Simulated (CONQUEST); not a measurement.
# Al3Cu2 (P-3m1) in CONQUEST: reference runs

How does Al3Cu2 come out in PBEsol? The cell is run as given and disturbed.

Everything below comes from runs of CONQUEST 1.3. Logs are shortened: lines on timing, memory, paths and dates and some standing lists are left out, and cuts for length are marked.

## 1. The crystal as given

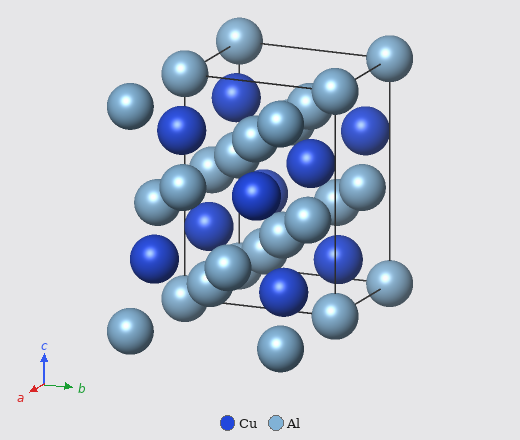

The structure, seen slightly off an axis (copper blue, aluminium light blue).

The cell comes from a database or a generator and needn't be the stable form of this composition.

## 2. Single point, PBEsol

Conquest_input

```
IO.Title Al3Cu2
IO.Coordinates coords.dat
IO.FractionalAtomicCoords T
IO.Iprint 2
IO.Iprint_init 1
General.NumberOfSpecies 2
General.PseudopotentialType hamann
AtomMove.TypeOfRun static
AtomMove.FullStress T
Grid.GridCutoff 150
DM.SolutionMethod diagon
Diag.MPMesh T
Diag.GammaCentred T
Diag.MPMeshX 7
Diag.MPMeshY 6
Diag.MPMeshZ 4
Diag.kT 0.00183747
minE.SCTolerance 1e-6
SC.MaxIters 100
IO.AtomChargeOutput T
IO.DumpChargeDensity T
IO.DumpESPot T
%block ChemicalSpeciesLabel
1 63.550 Cu
2 26.980 Al
%endblock
```

coords.dat

```
    7.7326679091     0.0000000000     0.0000000000
    0.0000000000     9.4349843439     0.0000000000
    0.0000000000     0.0000000000    13.3933736959
10
  0.0000000000   0.1604878700   0.3333333330 1 T T T
  0.5000000000   0.1604878700   0.8333333330 1 T T T
  0.0000000000   0.8395121300   0.6666666670 1 T T T
  0.5000000000   0.8395121300   0.1666666670 1 T T T
  0.0000000000   0.6500746500   0.3333333330 2 T T T
  0.5000000000   0.6500746500   0.8333333330 2 T T T
  0.0000000000   0.3499253500   0.6666666670 2 T T T
  0.5000000000   0.3499253500   0.1666666670 2 T T T
  0.0000000000   0.0000000000   0.0000000000 2 T T T
  0.5000000000   0.0000000000   0.5000000000 2 T T T
```

Potentials or basis: PseudoDojo NC PBEsol, DZP, grid cutoff 150 Ha.

Started as:

```bash
$ OMP_NUM_THREADS=1 Conquest
```

Output:

```text
Simulation cell dimensions:     7.7327 a0 x     9.4350 a0 x    13.3934 a0

      Atomic coordinates (a0)
         Atom         X         Y         Z  Species
            1    0.0000    1.5142    4.4645        1
            2    3.8663    1.5142   11.1611        1
            3    0.0000    7.9208    8.9289        1
            4    3.8663    7.9208    2.2322        1
            5    0.0000    6.1334    4.4645        2
            6    3.8663    6.1334   11.1611        2
            7    0.0000    3.3015    8.9289        2
            8    3.8663    3.3015    2.2322        2
            9    0.0000    0.0000    0.0000        2
           10    3.8663    0.0000    6.6967        2

         Monkhorst-Pack mesh:   7 x   6 x   4 gamma-centred
        This calculation includes non-local pseudopotentials,
         with a maximum core radius of      8.23709393

    Job title: Al3Cu2
    Job to be run: static calculation

[... 5 lines left out ...]
      Using Fermi-Dirac smearing

    Integration grid size:     48 x   60 x   80

    Integration grid spacing:  0.161 a0 x 0.157 a0 x 0.167 a0

    Number of species:  2
    --------------------------------------------------------
    |   #  mass (au)  Charge (e)  SF Rad (a0)  NSF  Label  |
    --------------------------------------------------------
    |   1     63.550      19.000        7.366   19  Cu     |
    |   2     26.980       3.000        8.538   13  Al     |
    --------------------------------------------------------
          SCF tolerance:                 0.00000100
          SCF iterations:               100

    LibXC version:  6. 2. 2
    Using the GGA functional Perdew, Burke & Ernzerhof SOL
    Using the GGA functional Perdew, Burke & Ernzerhof SOL

           radial cut-off to be used is taken to be max PAO cut-off radius for this species:    7.031809

           greatest ang. mom. for making density from PAOs:  2

           radial cut-off to be used is taken to be max PAO cut-off radius for this species:    8.237094

           greatest ang. mom. for making density from PAOs:  2
    Minimum blocs/proc is     3600. Maximum blocs/proc is     3600
    set_atom_dens: In set_atomic_density, electrons :      94.000000000000
 matrix_size & matrix_size_padH =          154         154

    Screened ion int: energy:    -659.823896405001 Ha

    new_SC_potl: Starting.  Tolerance:  0.10000E-05

    PulayMixSC: Starting Pulay mixing, A_up =  0.500 A_dn =  0.500
    PulayMixSC: Spin non-polarised calculation.
          Harris-Foulkes Energy            :      -772.127466832635378 Ha
          GroundState Energy (E-(1/2)TS)   :      -772.127893913018738 Ha
          Free Energy (E-TS)               :      -772.128320993402099 Ha
          DFT Total Energy                 :      -769.779468467831521 Ha
          Total number of electrons        :        93.999999999998892
    PulayMixSC: Pulay iteration     1 residual:              0.81740E-02
          Harris-Foulkes Energy            :      -772.494911716156707 Ha
          GroundState Energy (E-(1/2)TS)   :      -772.495523706662880 Ha
          Free Energy (E-TS)               :      -772.496135697169052 Ha
          DFT Total Energy                 :      -770.441356970026845 Ha
          Total number of electrons        :        94.000092105211749
    PulayMixSC: Pulay iteration     2 residual:              0.66719E-02
          Harris-Foulkes Energy            :      -771.766758760168955 Ha
          GroundState Energy (E-(1/2)TS)   :      -771.767114114830406 Ha
          Free Energy (E-TS)               :      -771.767469469491971 Ha
          DFT Total Energy                 :      -771.636079743473374 Ha
          Total number of electrons        :        94.000128909565959
    PulayMixSC: Pulay iteration     3 residual:              0.17981E-02
          Harris-Foulkes Energy            :      -771.729375237619251 Ha
          GroundState Energy (E-(1/2)TS)   :      -771.729677844706089 Ha
          Free Energy (E-TS)               :      -771.729980451793040 Ha
          DFT Total Energy                 :      -771.726122116392617 Ha
          Total number of electrons        :        94.000168759534915
    PulayMixSC: Pulay iteration     4 residual:              0.28659E-03
          Harris-Foulkes Energy            :      -771.729930506918322 Ha
          GroundState Energy (E-(1/2)TS)   :      -771.730237817845932 Ha
          Free Energy (E-TS)               :      -771.730545128773542 Ha
          DFT Total Energy                 :      -771.721922334028704 Ha
          Total number of electrons        :        94.000196510273923
    PulayMixSC: Pulay iteration     5 residual:              0.45125E-03
          Harris-Foulkes Energy            :      -771.728271231311282 Ha
          GroundState Energy (E-(1/2)TS)   :      -771.728591324424087 Ha
          Free Energy (E-TS)               :      -771.728911417536779 Ha
          DFT Total Energy                 :      -771.727202864076844 Ha
          Total number of electrons        :        94.000210642225625
    PulayMixSC: Pulay iteration     6 residual:              0.17584E-03
          Harris-Foulkes Energy            :      -771.728035174194702 Ha
          GroundState Energy (E-(1/2)TS)   :      -771.728352416429288 Ha
          Free Energy (E-TS)               :      -771.728669658663762 Ha
          DFT Total Energy                 :      -771.727913737594918 Ha
          Total number of electrons        :        94.000210960865218
    PulayMixSC: Pulay iteration     7 residual:              0.59736E-04
          Harris-Foulkes Energy            :      -771.728007582477062 Ha
          GroundState Energy (E-(1/2)TS)   :      -771.728323386205034 Ha
          Free Energy (E-TS)               :      -771.728639189933119 Ha
          DFT Total Energy                 :      -771.728007478707354 Ha
          Total number of electrons        :        94.000210212514276
    PulayMixSC: Pulay iteration     8 residual:              0.15961E-05
          Harris-Foulkes Energy            :      -771.728007706392304 Ha
          GroundState Energy (E-(1/2)TS)   :      -771.728323522304891 Ha
          Free Energy (E-TS)               :      -771.728639338217590 Ha
          DFT Total Energy                 :      -771.728007703921776 Ha
          Total number of electrons        :        94.000210599296850
    PulayMixSC: Pulay iteration     9 residual:              0.24821E-06
    PulayMixSC: Reached SCF tolerance of  0.24821E-06 after      9 iterations
      | Number of electrons      =        94.000211
      |* band energy as 2Tr[K.H] =      -125.919311191435611 Ha
      |  screened ion-ion energy =      -659.823896405000937 Ha
      |  Ha correction           =        10.494947139853601 Ha
      |  XC correction           =         3.520276965712807 Ha
      | GS Energy as E-(1/2)TS   =      -771.728323522304891 Ha
      | Free Energy as E-TS      =      -771.728639338217590 Ha
      |* Harris-Foulkes energy   =      -771.728007706392304 Ha
      |* DFT total energy        =      -771.728007703921776 Ha
      |  estimated accuracy      =        -0.000000002470529 Ha

    force: Forces on atoms (Ha/a0)
    force:  Atom   X              Y              Z
    force:     1  -0.0000000000   0.0012973036  -0.0000929394
    force:     2  -0.0000000000   0.0012973036  -0.0000929394
    force:     3  -0.0000000000  -0.0012973036   0.0000929394
    force:     4  -0.0000000000  -0.0012973036   0.0000929394
    force:     5   0.0000000000  -0.0027811712   0.0000932720
    force:     6   0.0000000000  -0.0027811712   0.0000932720
    force:     7   0.0000000000   0.0027811712  -0.0000932719
    force:     8  -0.0000000000   0.0027811712  -0.0000932719
    force:     9  -0.0000000000   0.0000000000   0.0000000000
    force:    10   0.0000000000  -0.0000000000  -0.0000000000

    force: Maximum force :        0.00278117(Ha/a0) on atom         8 in y direction
    force: Force Residual:        0.00194270 Ha/a0
    force: Total stress:         -2.34927633     0.00000000    -0.00000000 GPa
                            -0.00000000    -2.25645290    -0.48866092
                            -0.00000000    -0.48866086    -2.26886483
    force: Average pressure:      2.29153135 GPa

    force: Finished force
    get_E_and_F: Change in energy during last step of electronic optimisation: -0.12392E-06

    BIBLIOGRAPHY: Please consider citing the following references in the conquest.bib file

    CONQUEST:         Bowler2002pt, Miyazaki2004, Nakata2020
    Basis:            Bowler2019
    DM:               Bowler:2006xr
    Pseudopotentials: Hamann2013, Bowler2019
    XC references from LibXC:
```

Wall time 8.2 min (1 thread of AMD EPYC 7R43 (Zen 3), shared host); peak memory 2.9 GiB.

What came out:

* Free energy: -20999.8061 eV
* Pressure: 2.3 GPa
* Largest force: 0.143 eV/Å
* Band gap on the k mesh: none (metal or under the smearing width)
* Mulliken charges: Cu -0.87; Al +0.59, +0.56 e

Forces in eV/Å, atoms in the order of the input:
```
Cu   0.000  0.067 -0.005
Cu   0.000  0.067 -0.005
Cu   0.000 -0.067  0.005
Cu   0.000 -0.067  0.005
Al   0.000 -0.143  0.005
Al   0.000 -0.143  0.005
Al   0.000  0.143 -0.005
Al   0.000  0.143 -0.005
Al   0.000  0.000  0.000
Al   0.000  0.000  0.000
```

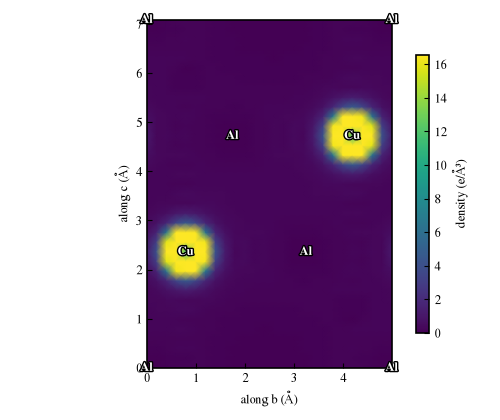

Electron density as the program wrote it (valence pseudo-density) in the bc plane at x = 0.000 (fractional), which holds Cu and Al.

Caveat: Mulliken charges move with the basis; the box holds several primitive cells, so bands are folded and the points are those of the box's own zone; the basis of atomic orbitals isn't converged, which shifts pressures, moduli and gaps.

[end of part 1 of 2]
